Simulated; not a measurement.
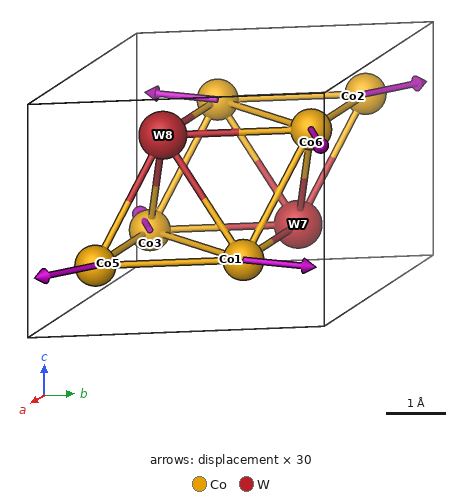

A relaxation of solid Co3W (set up in P6_3/mmc) (coarse preliminary run). The starting structure is drawn; purple arrows show the displacements (the part carried along by the change of the cell is left out), magnified 30 times.

Style: ball-and-stick. Shown: the cell of the calculation, slightly off an axis.

All numbers below come from an electronic-structure code, DFT PBE, scalar-relativistic, plane waves, PAW.

Input file:
```yaml
crystal:
  lattice:
    - [5.1199999708, 0.0, 0.0]
    - [-2.5599999854, 4.4340500421, 0.0]
    - [0.0, 0.0, 4.12]
  atoms:
    - { symbol: Co, position: [0.833, 0.666, 0.25], spin: 0.44 }
    - { symbol: Co, position: [0.167, 0.833, 0.75], spin: 0.44 }
    - { symbol: Co, position: [0.334, 0.167, 0.25], spin: 0.44 }
    - { symbol: Co, position: [0.167, 0.334, 0.75], spin: 0.44 }
    - { symbol: Co, position: [0.833, 0.167, 0.25], spin: 0.44 }
    - { symbol: Co, position: [0.666, 0.833, 0.75], spin: 0.44 }
    - { symbol: W, position: [0.3333333333, 0.6666666667, 0.25], spin: -0.15 }
    - { symbol: W, position: [0.6666666667, 0.3333333333, 0.75], spin: -0.15 }
basis:
  ecutwfc: 420
kpoints:
  mp_grid: { grid: [6, 6, 6] }
hamiltonian:
  xc: pbe
scf:
  occupations: { method: gaussian, width: 0.1 }
output:
  forces: true
  stress: true
  eigenvalues: true
  populations: true
magnetization:
  spin_polarized: true
relax:
  adjacent_minimum: "off"
  f_tol: 0.05
  max_steps: 80
  cell: { stress_tol: 0.5 }
```

Run as
```bash
dft run input.yaml --threads 2 --pin off --max-ram 5120MiB --backend cpu --events-out ev --progress --plain --runs-dir out
```

Describe the change and its energy.

The largest moves relative to the cell, 0.045 Å, are those of Co1, Co2, Co3, Co4, Co5 and Co6. Co4 goes along [−1 −2 0]. W stays in place. The volume changes by −1.1 %, with a = b 5.120 → 5.107 Å (−0.3 %), c 4.120 → 4.095 Å (−0.6 %). Near-neighbour distances that change, for instance: Co1–Co3 2.565 → 2.480 Å, Co1–Co3 (another image) 2.555 → 2.627 Å, Co1–Co2 2.537 → 2.498 Å, Co1–W8 2.534 → 2.548 Å. The space group stays P6_3/mmc (No. 194). After 2 accepted moves (3 points after the start) the energy has fallen by 0.109 eV per cell of the calculation. Largest force component: 0.76 eV/Å at the start, 0.021 eV/Å at the end. Pressure: −1.72 GPa at the start and 0.23 GPa at the end. At 1 point the geometry stayed and the basis and grid were re-selected for the new cell (energy shift of 0.9 meV per cell of the calculation at most each time). The run took 3.6 min on 2 threads of Intel(R) Xeon(R) Processor @ 2.50GHz (Skylake/Cascade Lake), with other jobs on the host, peak memory 0.7 GiB.
